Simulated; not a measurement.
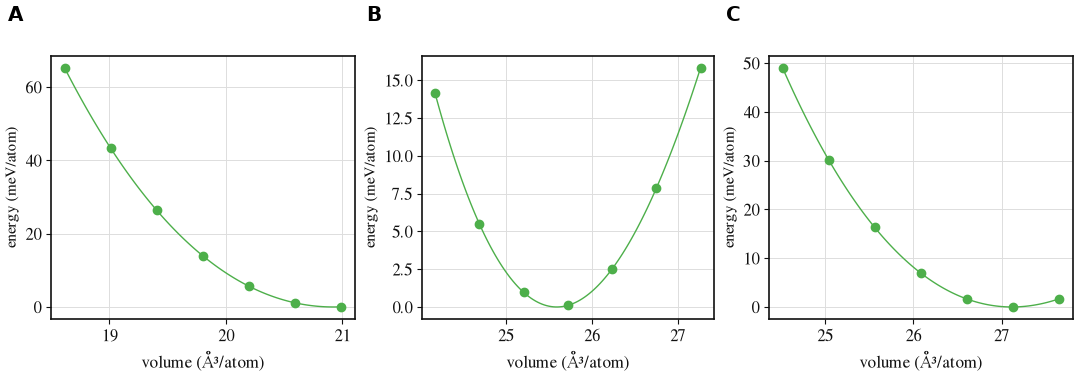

Each panel shows the energy against volume for one of these solids: PbS, Fm-3m (No. 225); TlCrS₂, R3m (No. 160); TlCrSe₂, R-3m (No. 166).

Computed with an electronic-structure code: plane-wave DFT, collinear spins; energies at scaled volumes of the given cell, shape and fractions fixed, counted from the fit's minimum, third-order Birch-Murnaghan fit. Level: PBE, collinear spin, no spin-orbit coupling.

Question: Which panel belongs to which solid?

Answer: A is TlCrS₂ (energy from 0.04 meV/atom to 65.22 meV/atom, V0 20.92 Å³/atom, B0 68.1 GPa); B is TlCrSe₂ (energy from 0.10 meV/atom to 15.82 meV/atom, V0 25.59 Å³/atom, B0 52.2 GPa); C is PbS (energy from 0.00 meV/atom to 49.02 meV/atom, V0 27.12 Å³/atom, B0 52.9 GPa).

For PbS, limits of the calculation: spin-orbit coupling left out, heavy elements.

For TlCrS₂, limits of the calculation: the fit and the printed pressures don't fully agree, or the minimum lies near the end of the range; spin-orbit coupling left out, heavy elements; shape and atomic fractions are frozen while scaling, which makes layered, chain and framework solids too stiff.

For TlCrSe₂, limits of the calculation: spin-orbit coupling left out, heavy elements; shape and atomic fractions are frozen while scaling, which makes layered, chain and framework solids too stiff.

Timing: 3 timed runs behind this (PBE equation of state; inputs of 2 to 4 atoms) took 23 s to 3.3 min of wall time each, on 1 to 2 threads of Arm Neoverse V1 or Arm Neoverse V2. The hosts were shared with other jobs. The program was a development build.
